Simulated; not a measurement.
Cell and atoms:

```yaml
crystal:
  lattice:
    - [4.86000, 0.00000, 0.00000]
    - [0.00000, 4.86000, 0.00000]
    - [0.00000, 0.00000, 4.86000]
  atoms:
    - { symbol: Yb, position: [0.00000, 0.00000, 0.00000] }
    - { symbol: O, position: [0.50000, 0.00000, 0.00000] }
    - { symbol: Yb, position: [0.00000, 0.50000, 0.50000] }
    - { symbol: O, position: [0.50000, 0.50000, 0.50000] }
    - { symbol: Yb, position: [0.50000, 0.00000, 0.50000] }
    - { symbol: O, position: [0.00000, 0.00000, 0.50000] }
    - { symbol: Yb, position: [0.50000, 0.50000, 0.00000] }
    - { symbol: O, position: [0.00000, 0.50000, 0.00000] }
```

**What does this file describe?**

Chemical formula YbO. Space group Fm-3m (No. 225), lattice face-centred cubic. The prototype is rock salt (NaCl type). Cell content 4 Yb, 4 O; Z = 4. Yb is linked to six O in an octahedral arrangement at 2.43 Å. Each O atom is coordinated by six Yb in an octahedral arrangement at 2.43 Å. The bonds build a three-dimensional framework.

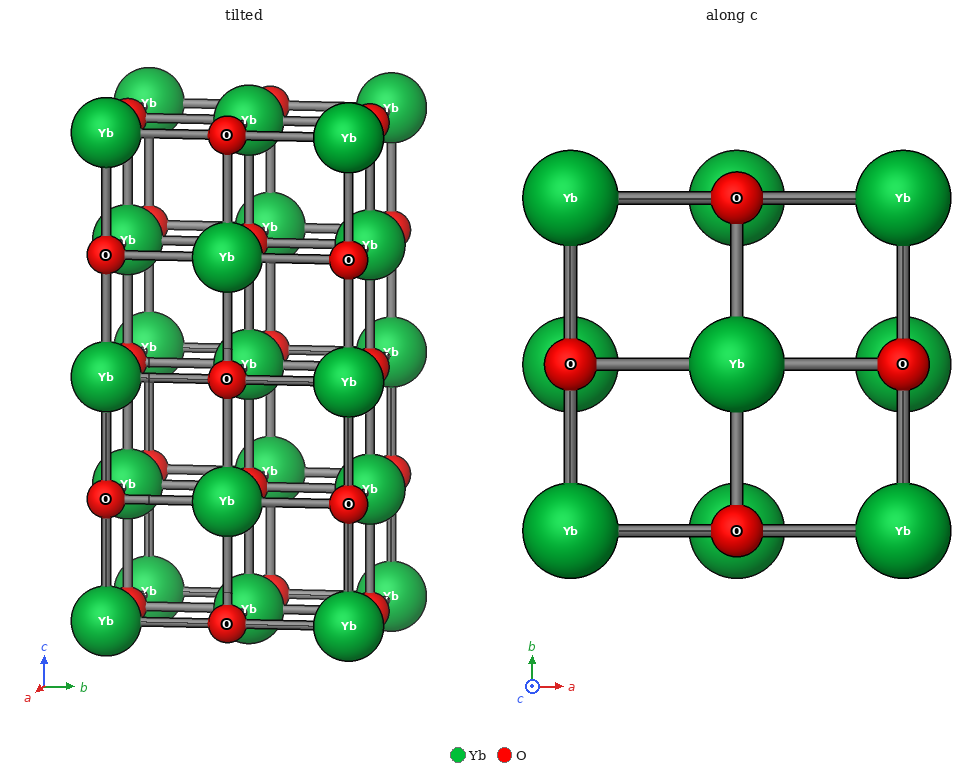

Crystal structure, ball-and-stick style, seen slightly off an axis and along the c axis. The conventional unit cell (solid box) is repeated to 1×1×2 cells. Colours: ytterbium green, oxygen red.

The structure was taken from a structure as deposited in the Crystallography Open Database. Earlier steps of the study may have refined or changed the cell and positions. It went into a calculation with the program.

The run behind this (2 atoms in its input) needed 21 s of wall time on one thread (processor not recorded). The program was a development build.
